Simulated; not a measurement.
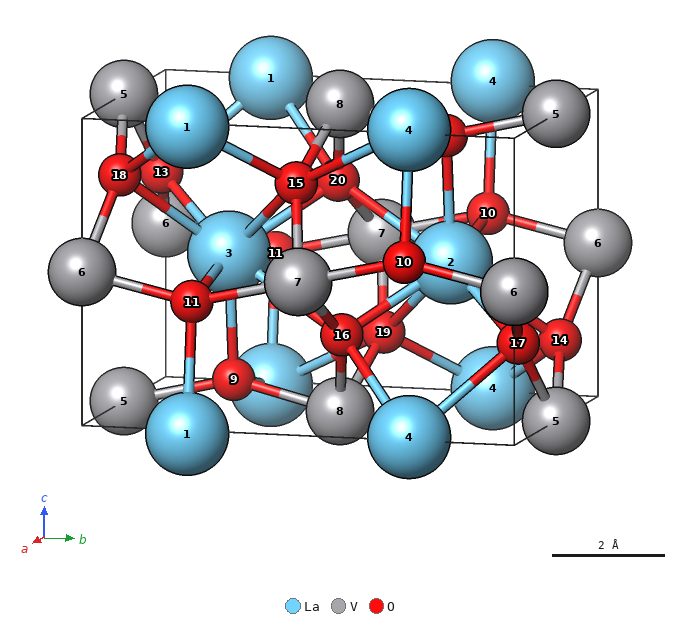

Figure 1. The structure (ball-and-stick view of the cell of the calculation, seen slightly off an axis; atoms are numbered from 1 in the order of the input).

## Single-point calculation, with input and output: LaVO$_{3}$ (part 1 of 5)

The run: single-point calculation of LaVO$_{3}$ (Pnma, 20 atoms in the cell). Method and program: DFT PBE+U, scalar-relativistic, plane waves, PAW, Ueff = 3.25 eV on V d, spin-polarised.

The structure derives from an entry of the Crystallography Open Database. Figures and captions count atoms from 1; the log counts them from 0 in places.

Log:
```
La: projections on atomic orbitals take those of the free atom [Kr 4d10] 4f0 5s2 5p6 5d1 6s2, of charge +0.00 (hamiltonian.pseudopotentials.projection_atoms); the dataset's partial waves leave at most 1.9e-5 of an orbital's norm unspanned inside its sphere
V: projections on atomic orbitals take those of the free atom [Ne] 3s2 3p6 3d3 4s2, of charge +0.00 (hamiltonian.pseudopotentials.projection_atoms); the dataset's partial waves leave at most 5.8e-7 of an orbital's norm unspanned inside its sphere
O: projections on atomic orbitals take those of the free atom [He] 2s2 2p4, of charge +0.00 (hamiltonian.pseudopotentials.projection_atoms); the dataset's partial waves leave at most 1.9e-8 of an orbital's norm unspanned inside its sphere
Engine: dft, x86_64-unknown-linux-gnu
Pseudopotentials: kind: paw
Pseudopotential: La, paw, valence charge 11, recommended cutoff 420 eV (normal), La.paw
Pseudopotential: V, paw, valence charge 13, recommended cutoff 420 eV (normal), V.paw
Pseudopotential: O, paw, valence charge 6, recommended cutoff 420 eV (normal), O.paw
Functional definition: PBE
  parameter kappa = 0.804
  parameter beta = 0.06672455060314922
  exchange = pbe_x(kappa = kappa, mu = beta*pi^2/3)
  correlation = pbe_c(beta = beta)
Crystal: 20 atoms, lattice volume = 250.435 Å³
Basis set: ecut = 420 eV, 4895 PW (Γ), exchange–correlation on 80×108×80 points (8 copies of the dense FFT grid, shifted against one another)
Bands: 108, of which v1, the nominal top of the filled ones, is band 84 counted from 1 (83 counted from 0)
Symmetry: 2 space group operations
Space group: P-1 (ITA 2), of the structure as read, at distance tolerance 6.3e-5 Å
Magnetic group: BNS 2.4 (UNI 4), of the structure as read, at distance tolerance 6.3e-5 Å
k-points: 10 of 18
Non-local potential: La, projectors of the file, l = 0: 3, l = 1: 2, l = 2: 2, l = 3: 3
Non-local potential: V, projectors of the file, l = 0: 3, l = 1: 2, l = 2: 3, l = 3: 1
Non-local potential: O, projectors of the file, l = 0: 2, l = 1: 2, l = 2: 1
PAW form: soft (Blöchl's): semilocal exchange-correlation on the pseudo side does not see the compensation charge
PAW one-centre angular grid: La, 590 points (default); XC on 64 Gauss nodes
PAW one-centre angular grid: V, 590 points (default); XC on 64 Gauss nodes
PAW one-centre angular grid: O, 110 points (default); XC on 64 Gauss nodes
Initial density: superposition of atomic densities (chi_scale 0.1, normalization cell, long waves kept (reshape's long-wave potential 0.00 eV rms))
Starting moments: Σ|m| = 8 μB on 4 of 20 sites
Initial wavefunctions: pseudopotential atomic-orbital guess
Functional: x = pbe(κ = 0.804, μ = 0.2195149727645171), c = pbe(β = 0.06672455060314922)
SCF iter   1: F=—  HF=-43475.196170 eV  |F-HF|=—  |Δ(HF+E_count)|=         —  Δρ=3.54e-2 (↑3.54e-2 ↓3.38e-2)  dr2=8.34e0  dr2_m=7.07e-1  M=3.298 μB ∫|m|=9.067 μB  β_m=1.00  ethr=3.10e-3  ⟨swp⟩=4.0  Hψ=7049  notcnv=0
preconditioner: auto → Kerker (q_TF=auto, 2.553 Å⁻¹)  [metal: Δε(μ)=0.009 eV  Ē_g=10.238 eV  σ=0.050 eV  W_gap=0.10  n_scr=66 (ndim 8)  ℏωp=26.5 eV  f_vac=0.000  D(μ)=17.98/eV (n_scr^D=204)]
spin=Collinear: Kerker preconditioning applied to the charge; magnetization (m = ρ↑ − ρ↓) channel mixes plain (no charge-response kernel on spin).
SCF iter   2: F=—  HF=-43475.919332 eV  |F-HF|=—  |Δ(HF+E_count)|=   7.23e-1  Δρ=2.47e-2 (↑2.47e-2 ↓2.04e-2)  dr2=3.32e0  dr2_m=2.87e-1  M=3.976 μB ∫|m|=9.039 μB  β_m=0.30  ethr=3.10e-3  ⟨swp⟩=3.1  Hψ=3682  notcnv=0  defer=302
SCF iter   3: F=—  HF=-43476.880567 eV  |F-HF|=—  |Δ(HF+E_count)|=   9.61e-1  Δρ=1.87e-2 (↑1.87e-2 ↓1.62e-2)  dr2=1.80e0  dr2_m=1.62e-1  M=4.000 μB ∫|m|=8.979 μB  β_m=0.30  ethr=1.98e-3  ⟨swp⟩=3.6  Hψ=2817  notcnv=0  defer=304
SCF iter   4: F=—  HF=-43477.564070 eV  |F-HF|=—  |Δ(HF+E_count)|=   6.84e-1  Δρ=1.47e-2 (↑1.47e-2 ↓9.59e-3)  dr2=7.66e-1  dr2_m=1.44e-1  M=4.000 μB ∫|m|=8.878 μB  β_m=0.30  ethr=1.07e-3  ⟨swp⟩=3.5  Hψ=2639  notcnv=0  defer=361
SCF iter   5: F=—  HF=-43478.067972 eV  |F-HF|=—  |Δ(HF+E_count)|=   5.04e-1  Δρ=8.98e-3 (↑8.98e-3 ↓5.84e-3)  dr2=1.32e-1  dr2_m=9.57e-2  M=4.000 μB ∫|m|=8.801 μB  β_m=0.30  ethr=4.56e-4  ⟨swp⟩=4.2  Hψ=5107  notcnv=0  defer=371
SCF iter   6: F=—  HF=-43478.469842 eV  |F-HF|=—  |Δ(HF+E_count)|=   4.02e-1  Δρ=7.97e-3 (↑7.97e-3 ↓4.92e-3)  dr2=5.98e-2  dr2_m=7.71e-2  M=4.000 μB ∫|m|=8.712 μB  β_m=0.30  ethr=7.86e-5  ⟨swp⟩=3.5  Hψ=3213  notcnv=0  defer=373
SCF iter   7: F=—  HF=-43478.753932 eV  |F-HF|=—  |Δ(HF+E_count)|=   2.84e-1  Δρ=5.90e-3 (↑5.90e-3 ↓4.33e-3)  dr2=1.98e-2  dr2_m=5.31e-2  M=4.000 μB ∫|m|=8.635 μB  β_m=0.30  ethr=3.56e-5  ⟨swp⟩=2.8  Hψ=3472  notcnv=0  defer=383
Mixer restart at iter 7: flushing history
spin-set hold released at iteration 7 (site moments contracting): the magnetisation degrees of freedom join the quasi-Newton model from the next iteration; the mixer history was flushed
SCF iter   8: F=—  HF=-43488.611544 eV  |F-HF|=—  |Δ(HF+E_count)|=         —  Δρ=4.60e-2 (↑4.60e-2 ↓2.97e-2)  dr2=2.58e0  dr2_m=1.59e0  M=4.000 μB ∫|m|=8.495 μB  β_m=1.00  ethr=1.18e-5  ⟨swp⟩=2.4  Hψ=3735  notcnv=0  defer=384
Mixer restart at iter 8: flushing history
SCF iter   9: F=—  HF=-43478.944045 eV  |F-HF|=—  |Δ(HF+E_count)|=    9.67e0  Δρ=6.80e-3 (↑6.80e-3 ↓5.78e-3)  dr2=1.77e-1  dr2_m=1.85e-2  M=4.000 μB ∫|m|=8.366 μB  β_m=0.30  ethr=2.98e-5  ⟨swp⟩=5.3  Hψ=7677  notcnv=0  defer=391
SCF iter  10: F=—  HF=-43478.945301 eV  |F-HF|=—  |Δ(HF+E_count)|=   1.26e-3  Δρ=4.74e-3 (↑4.74e-3 ↓3.68e-3)  dr2=8.25e-2  dr2_m=1.11e-2  M=4.000 μB ∫|m|=8.341 μB  β_m=0.58  ethr=2.98e-5  ⟨swp⟩=2.4  Hψ=2973  notcnv=0  defer=389
SCF iter  11: F=—  HF=-43478.971009 eV  |F-HF|=—  |Δ(HF+E_count)|=   2.57e-2  Δρ=2.07e-3 (↑2.07e-3 ↓1.46e-3)  dr2=2.04e-2  dr2_m=2.08e-3  M=4.000 μB ∫|m|=8.286 μB  β_m=0.73  ethr=2.98e-5  ⟨swp⟩=2.5  Hψ=3506  notcnv=0  defer=389
Mixer restart at iter 11: flushing history
SCF iter  12: F=—  HF=-43474.916272 eV  |F-HF|=—  |Δ(HF+E_count)|=         —  Δρ=1.27e-2 (↑1.27e-2 ↓7.40e-3)  dr2=1.68e-1  dr2_m=1.27e-1  M=4.000 μB ∫|m|=8.330 μB  β_m=1.00  ethr=1.21e-5  ⟨swp⟩=5.0  Hψ=6091  notcnv=0  defer=382
Mixer restart at iter 12: flushing history
SCF iter  13: F=—  HF=-43479.052677 eV  |F-HF|=—  |Δ(HF+E_count)|=    4.14e0  Δρ=3.06e-3 (↑3.06e-3 ↓2.20e-3)  dr2=4.27e-2  dr2_m=3.22e-3  M=4.000 μB ∫|m|=8.263 μB  β_m=0.73  ethr=2.98e-5  ⟨swp⟩=3.9  Hψ=4977  notcnv=0  defer=392
SCF iter  14: F=—  HF=-43479.055741 eV  |F-HF|=—  |Δ(HF+E_count)|=   3.06e-3  Δρ=1.64e-3 (↑1.61e-3 ↓1.64e-3)  dr2=1.95e-2  dr2_m=9.89e-4  M=4.000 μB ∫|m|=8.247 μB  β_m=0.69  ethr=2.54e-5  ⟨swp⟩=2.0  Hψ=3857  notcnv=0  defer=392
SCF iter  15: F=—  HF=-43489.374056 eV  |F-HF|=—  |Δ(HF+E_count)|=         —  Δρ=4.79e-2 (↑4.79e-2 ↓2.99e-2)  dr2=2.41e0  dr2_m=1.86e0  M=4.000 μB ∫|m|=8.274 μB  β_m=1.00  ethr=1.16e-5  ⟨swp⟩=2.0  Hψ=3099  notcnv=0  defer=392
Mixer restart at iter 15: flushing history
SCF iter  16: F=—  HF=-43479.170215 eV  |F-HF|=—  |Δ(HF+E_count)|=    1.02e1  Δρ=6.96e-3 (↑6.96e-3 ↓5.13e-3)  dr2=1.67e-1  dr2_m=2.34e-2  M=4.000 μB ∫|m|=8.319 μB  β_m=0.69  ethr=2.98e-5  ⟨swp⟩=5.5  Hψ=8129  notcnv=0  defer=392
SCF iter  17: F=—  HF=-43479.198609 eV  |F-HF|=—  |Δ(HF+E_count)|=   2.84e-2  Δρ=3.28e-3 (↑3.28e-3 ↓2.22e-3)  dr2=5.86e-2  dr2_m=4.26e-3  M=4.000 μB ∫|m|=8.290 μB  β_m=0.82  ethr=2.98e-5  ⟨swp⟩=3.4  Hψ=3773  notcnv=0  defer=391
SCF iter  18: F=—  HF=-43482.797067 eV  |F-HF|=—  |Δ(HF+E_count)|=         —  Δρ=2.71e-2 (↑2.71e-2 ↓2.00e-2)  dr2=8.50e-1  dr2_m=6.56e-1  M=4.000 μB ∫|m|=8.248 μB  β_m=1.00  ethr=2.98e-5  ⟨swp⟩=2.1  Hψ=3403  notcnv=0  defer=395
Mixer restart at iter 18: flushing history
SCF iter  19: F=—  HF=-43479.207005 eV  |F-HF|=—  |Δ(HF+E_count)|=    3.59e0  Δρ=4.32e-3 (↑4.32e-3 ↓3.47e-3)  dr2=8.32e-2  dr2_m=6.23e-3  M=4.000 μB ∫|m|=8.257 μB  β_m=0.82  ethr=2.98e-5  ⟨swp⟩=4.8  Hψ=7425  notcnv=0  defer=395
SCF iter  20: F=—  HF=-43479.217331 eV  |F-HF|=—  |Δ(HF+E_count)|=   1.03e-2  Δρ=2.46e-3 (↑2.46e-3 ↓2.19e-3)  dr2=4.76e-2  dr2_m=8.08e-4  M=4.000 μB ∫|m|=8.247 μB  β_m=0.76  ethr=2.98e-5  ⟨swp⟩=3.1  Hψ=3846  notcnv=0  defer=393
SCF iter  21: F=—  HF=-43482.370585 eV  |F-HF|=—  |Δ(HF+E_count)|=         —  Δρ=2.42e-2 (↑2.42e-2 ↓2.08e-2)  dr2=7.85e-1  dr2_m=5.91e-1  M=4.000 μB ∫|m|=8.245 μB  β_m=1.00  ethr=2.83e-5  ⟨swp⟩=2.1  Hψ=3144  notcnv=0  defer=392
Mixer restart at iter 21: flushing history
SCF iter  22: F=—  HF=-43479.215110 eV  |F-HF|=—  |Δ(HF+E_count)|=    3.16e0  Δρ=3.50e-3 (↑3.50e-3 ↓3.22e-3)  dr2=5.08e-2  dr2_m=5.21e-3  M=4.000 μB ∫|m|=8.272 μB  β_m=0.76  ethr=2.98e-5  ⟨swp⟩=4.6  Hψ=7029  notcnv=0  defer=394
SCF iter  23: F=—  HF=-43479.220746 eV  |F-HF|=—  |Δ(HF+E_count)|=   5.64e-3  Δρ=1.54e-3 (↑1.54e-3 ↓1.47e-3)  dr2=2.58e-2  dr2_m=6.69e-4  M=4.000 μB ∫|m|=8.266 μB  β_m=0.79  ethr=2.98e-5  ⟨swp⟩=2.0  Hψ=3856  notcnv=0  defer=398
SCF iter  24: F=—  HF=-43479.220353 eV  |F-HF|=—  |Δ(HF+E_count)|=   3.93e-4  Δρ=1.00e-3 (↑1.00e-3 ↓9.88e-4)  dr2=9.26e-3  dr2_m=2.52e-4  M=4.000 μB ∫|m|=8.266 μB  β_m=0.82  ethr=1.54e-5  ⟨swp⟩=2.0  Hψ=3011  notcnv=0  defer=398
SCF iter  25: F=—  HF=-43479.220314 eV  |F-HF|=—  |Δ(HF+E_count)|=   3.98e-5  Δρ=4.53e-4 (↑4.53e-4 ↓4.20e-4)  dr2=2.79e-3  dr2_m=1.65e-4  M=4.000 μB ∫|m|=8.263 μB  β_m=0.91  ethr=5.51e-6  ⟨swp⟩=2.0  Hψ=3467  notcnv=0  defer=398
SCF iter  26: F=—  HF=-43479.221561 eV  |F-HF|=—  |Δ(HF+E_count)|=   1.25e-3  Δρ=4.52e-4 (↑4.52e-4 ↓3.83e-4)  dr2=1.34e-3  dr2_m=1.21e-4  M=4.000 μB ∫|m|=8.262 μB  β_m=0.96  ethr=1.66e-6  ⟨swp⟩=2.0  Hψ=3469  notcnv=0  defer=398
SCF iter  27: F=—  HF=-43479.224026 eV  |F-HF|=—  |Δ(HF+E_count)|=   2.47e-3  Δρ=4.51e-4 (↑4.51e-4 ↓3.83e-4)  dr2=1.03e-3  dr2_m=9.99e-5  M=4.000 μB ∫|m|=8.260 μB  β_m=0.98  ethr=7.96e-7  ⟨swp⟩=2.7  Hψ=3614  notcnv=0  defer=398
SCF iter  28: F=—  HF=-43479.225825 eV  |F-HF|=—  |Δ(HF+E_count)|=   1.80e-3  Δρ=3.94e-4 (↑3.94e-4 ↓3.46e-4)  dr2=5.65e-4  dr2_m=1.09e-4  M=4.000 μB ∫|m|=8.260 μB  β_m=0.47  ethr=6.13e-7  ⟨swp⟩=2.0  Hψ=3432  notcnv=0  defer=398
SCF iter  29: F=—  HF=-43479.227193 eV  |F-HF|=—  |Δ(HF+E_count)|=   1.37e-3  Δρ=3.30e-4 (↑3.30e-4 ↓2.77e-4)  dr2=1.98e-4  dr2_m=1.11e-4  M=4.000 μB ∫|m|=8.259 μB  β_m=0.99  ethr=3.36e-7  ⟨swp⟩=2.5  Hψ=3451  notcnv=0  defer=398
SCF iter  30: F=—  HF=-43479.227236 eV  |F-HF|=—  |Δ(HF+E_count)|=   4.29e-5  Δρ=3.38e-4 (↑3.38e-4 ↓2.85e-4)  dr2=1.54e-4  dr2_m=1.13e-4  M=4.000 μB ∫|m|=8.259 μB  β_m=1.00  ethr=1.18e-7  ⟨swp⟩=2.4  Hψ=2433  notcnv=0  defer=398
SCF iter  31: F=—  HF=-43479.228524 eV  |F-HF|=—  |Δ(HF+E_count)|=   1.29e-3  Δρ=3.38e-4 (↑3.38e-4 ↓2.82e-4)  dr2=1.58e-4  dr2_m=1.13e-4  M=4.000 μB ∫|m|=8.258 μB  β_m=0.12  ethr=9.18e-8  ⟨swp⟩=3.0  Hψ=3519  notcnv=0  defer=398
SCF iter  32: F=—  HF=-43479.229023 eV  |F-HF|=—  |Δ(HF+E_count)|=   4.99e-4  Δρ=3.11e-4 (↑3.11e-4 ↓2.59e-4)  dr2=9.49e-5  dr2_m=1.06e-4  M=4.000 μB ∫|m|=8.258 μB  β_m=0.35  ethr=9.18e-8  ⟨swp⟩=2.0  Hψ=3438  notcnv=0  defer=398
SCF iter  33: F=—  HF=-43479.231069 eV  |F-HF|=—  |Δ(HF+E_count)|=   2.05e-3  Δρ=3.03e-4 (↑3.03e-4 ↓2.47e-4)  dr2=8.51e-5  dr2_m=9.91e-5  M=4.000 μB ∫|m|=8.257 μB  β_m=0.87  ethr=5.65e-8  ⟨swp⟩=3.0  Hψ=5504  notcnv=0  defer=399
SCF iter  34: F=—  HF=-43479.235214 eV  |F-HF|=—  |Δ(HF+E_count)|=   4.15e-3  Δρ=3.36e-4 (↑3.36e-4 ↓2.66e-4)  dr2=1.44e-4  dr2_m=1.07e-4  M=4.000 μB ∫|m|=8.254 μB  β_m=1.00  ethr=5.07e-8  ⟨swp⟩=4.0  Hψ=5209  notcnv=0  defer=399
SCF iter  35: F=—  HF=-43479.237953 eV  |F-HF|=—  |Δ(HF+E_count)|=   2.74e-3  Δρ=3.48e-4 (↑3.48e-4 ↓2.67e-4)  dr2=1.42e-4  dr2_m=1.12e-4  M=4.000 μB ∫|m|=8.252 μB  β_m=1.00  ethr=5.07e-8  ⟨swp⟩=3.1  Hψ=5506  notcnv=0  defer=399
SCF iter  36: F=—  HF=-43479.240889 eV  |F-HF|=—  |Δ(HF+E_count)|=   2.94e-3  Δρ=3.19e-4 (↑3.19e-4 ↓2.51e-4)  dr2=1.38e-4  dr2_m=9.42e-5  M=4.000 μB ∫|m|=8.251 μB  β_m=0.05  ethr=5.07e-8  ⟨swp⟩=3.4  Hψ=4768  notcnv=0  defer=398
SCF iter  37: F=—  HF=-43479.242094 eV  |F-HF|=—  |Δ(HF+E_count)|=   1.21e-3  Δρ=2.86e-4 (↑2.86e-4 ↓2.32e-4)  dr2=9.12e-5  dr2_m=8.89e-5  M=4.000 μB ∫|m|=8.251 μB  β_m=0.14  ethr=5.07e-8  ⟨swp⟩=3.0  Hψ=5080  notcnv=0  defer=398
SCF iter  38: F=—  HF=-43479.244998 eV  |F-HF|=—  |Δ(HF+E_count)|=   2.90e-3  Δρ=3.07e-4 (↑3.07e-4 ↓2.20e-4)  dr2=9.54e-5  dr2_m=9.36e-5  M=4.000 μB ∫|m|=8.246 μB  β_m=0.84  ethr=5.07e-8  ⟨swp⟩=3.9  Hψ=5151  notcnv=0  defer=398
SCF iter  39: F=—  HF=-43479.248511 eV  |F-HF|=—  |Δ(HF+E_count)|=   3.51e-3  Δρ=3.28e-4 (↑3.28e-4 ↓2.48e-4)  dr2=2.53e-4  dr2_m=8.28e-5  M=4.000 μB ∫|m|=8.247 μB  β_m=0.22  ethr=5.07e-8  ⟨swp⟩=3.7  Hψ=5723  notcnv=0  defer=397
SCF iter  40: F=—  HF=-43479.250152 eV  |F-HF|=—  |Δ(HF+E_count)|=   1.64e-3  Δρ=4.33e-4 (↑4.33e-4 ↓3.20e-4)  dr2=3.44e-4  dr2_m=1.70e-4  M=4.000 μB ∫|m|=8.246 μB  β_m=0.25  ethr=5.07e-8  ⟨swp⟩=3.5  Hψ=5434  notcnv=0  defer=395
SCF iter  41: F=—  HF=-43479.252401 eV  |F-HF|=—  |Δ(HF+E_count)|=   2.25e-3  Δρ=2.65e-4 (↑2.65e-4 ↓1.58e-4)  dr2=1.78e-4  dr2_m=4.60e-5  M=4.000 μB ∫|m|=8.237 μB  β_m=0.66  ethr=5.07e-8  ⟨swp⟩=4.2  Hψ=5528  notcnv=0  defer=395
SCF iter  42: F=—  HF=-43479.252316 eV  |F-HF|=—  |Δ(HF+E_count)|=   8.48e-5  Δρ=2.06e-4 (↑2.06e-4 ↓1.63e-4)  dr2=1.25e-4  dr2_m=3.78e-5  M=4.000 μB ∫|m|=8.241 μB  β_m=0.83  ethr=5.07e-8  ⟨swp⟩=3.0  Hψ=5077  notcnv=0  defer=395
SCF iter  43: F=—  HF=-43479.252965 eV  |F-HF|=—  |Δ(HF+E_count)|=   6.49e-4  Δρ=1.19e-4 (↑1.19e-4 ↓1.06e-4)  dr2=8.31e-5  dr2_m=6.59e-6  M=4.000 μB ∫|m|=8.239 μB  β_m=0.78  ethr=5.07e-8  ⟨swp⟩=3.1  Hψ=4640  notcnv=0  defer=395
SCF iter  44: F=—  HF=-43479.253118 eV  |F-HF|=—  |Δ(HF+E_count)|=   1.53e-4  Δρ=1.21e-4 (↑1.21e-4 ↓7.42e-5)  dr2=2.16e-5  dr2_m=1.04e-5  M=4.000 μB ∫|m|=8.237 μB  β_m=0.88  ethr=4.95e-8  ⟨swp⟩=3.0  Hψ=5119  notcnv=0  defer=395
SCF iter  45: F=—  HF=-43479.253189 eV  |F-HF|=—  |Δ(HF+E_count)|=   7.08e-5  Δρ=4.80e-5 (↑4.80e-5 ↓4.02e-5)  dr2=5.09e-6  dr2_m=1.98e-6  M=4.000 μB ∫|m|=8.238 μB  β_m=0.94  ethr=1.29e-8  ⟨swp⟩=2.3  Hψ=3523  notcnv=0  defer=395
SCF iter  46: F=—  HF=-43484.241686 eV  |F-HF|=—  |Δ(HF+E_count)|=         —  Δρ=3.97e-2 (↑3.97e-2 ↓1.95e-3)  dr2=1.13e0  dr2_m=9.20e-1  M=4.000 μB ∫|m|=8.254 μB  β_m=1.00  ethr=3.03e-9  ⟨swp⟩=3.5  Hψ=5163  notcnv=0  defer=395
Mixer restart at iter 46: flushing history
SCF iter  47: F=—  HF=-43479.115003 eV  |F-HF|=—  |Δ(HF+E_count)|=    5.13e0  Δρ=5.88e-3 (↑5.88e-3 ↓2.57e-3)  dr2=7.66e-2  dr2_m=1.32e-2  M=4.000 μB ∫|m|=8.251 μB  β_m=0.94  ethr=2.98e-5  ⟨swp⟩=4.6  Hψ=6909  notcnv=0  defer=396
SCF iter  48: F=—  HF=-43479.161566 eV  |F-HF|=—  |Δ(HF+E_count)|=   4.66e-2  Δρ=3.10e-3 (↑3.10e-3 ↓1.60e-3)  dr2=3.71e-2  dr2_m=2.69e-3  M=4.000 μB ∫|m|=8.224 μB  β_m=0.97  ethr=2.98e-5  ⟨swp⟩=3.4  Hψ=3969  notcnv=0  defer=393
SCF iter  49: F=—  HF=-43479.171822 eV  |F-HF|=—  |Δ(HF+E_count)|=   1.03e-2  Δρ=2.08e-3 (↑2.08e-3 ↓1.63e-3)  dr2=2.14e-2  dr2_m=9.91e-4  M=4.000 μB ∫|m|=8.220 μB  β_m=0.89  ethr=2.21e-5  ⟨swp⟩=2.7  Hψ=3694  notcnv=0  defer=393
```

Cost: the PBE+U single point behind this (20 atoms in its input) needed 3.8 min on 8 threads of Intel Xeon Platinum 8259CL (Skylake/Cascade Lake), with a peak memory of 2.9 GiB. Command: `dft run input.yaml --threads 8 --pin off --max-ram 22528MiB --backend cpu --events-out ev --progress --plain --runs-dir out`. The host was shared with other jobs. The program was a development build.
